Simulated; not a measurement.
CaNi$_{2}$

```
Ni Ca
1.0
     7.12533    0.00000    0.00000
     0.00000    7.12533    0.00000
     0.00000    0.00000    7.12533
Ni Ca
16 8
Direct
  0.87500 0.37500 0.12500
  0.37500 0.87500 0.12500
  0.37500 0.37500 0.62500
  0.87500 0.87500 0.62500
  0.87500 0.12500 0.37500
  0.37500 0.62500 0.37500
  0.37500 0.12500 0.87500
  0.87500 0.62500 0.87500
  0.62500 0.37500 0.37500
  0.12500 0.87500 0.37500
  0.12500 0.37500 0.87500
  0.62500 0.87500 0.87500
  0.62500 0.12500 0.12500
  0.12500 0.62500 0.12500
  0.12500 0.12500 0.62500
  0.62500 0.62500 0.62500
  0.25000 0.25000 0.25000
  0.75000 0.75000 0.25000
  0.75000 0.25000 0.75000
  0.25000 0.75000 0.75000
  0.00000 0.00000 0.00000
  0.50000 0.50000 0.00000
  0.50000 0.00000 0.50000
  0.00000 0.50000 0.50000
```

Space group Fd-3m; a cell that goes back to a database of computed crystals (as listed there, or changed since), not necessarily the ambient phase; spin-polarised.

Computed with an electronic-structure code, Kohn-Sham DFT of a periodic cell, r2SCAN, built-in PAW.

What will maps of the valence pseudo-density and electron localisation function show?

Ni–Ni (2.52 Å): ρ is about 0.31 e/Å³ halfway; the ELF is about 0.30 at the midpoint (no shared electron pair shows on this line).
Ca–Ni (2.95 Å): ρ is about 0.15 e/Å³ halfway; the ELF is about 0.15 at the midpoint: no shared electron pair shows on this line.

Does the calculation make it a metal, or give it a gap?

It is gapless in this calculation (a metal or semimetal).

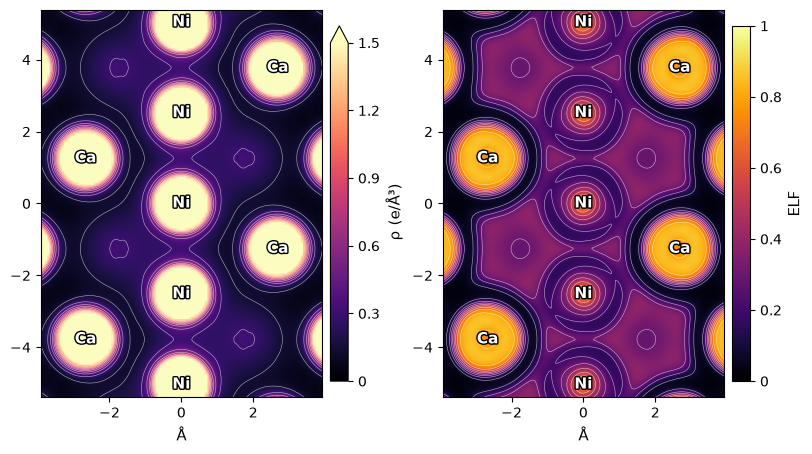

Computed valence pseudo-density and electron localisation function on the (110) plane of the conventional cell, in this order. 

The density is the valence pseudo-density of a PAW calculation; it isn't the true density close to the nuclei.

The r2SCAN band structure behind this (6 atoms in its input) took 2.7 min of wall time on 2 threads of Intel Xeon at 2.5 GHz (Skylake/Cascade Lake), with a peak memory of 1.2 GiB. Command: `dft run input.yaml --threads 2 --pin off --max-ram 5120MiB --backend cpu --events-out ev --progress --plain --runs-dir out`. The host was shared with other jobs. The program was a development build.
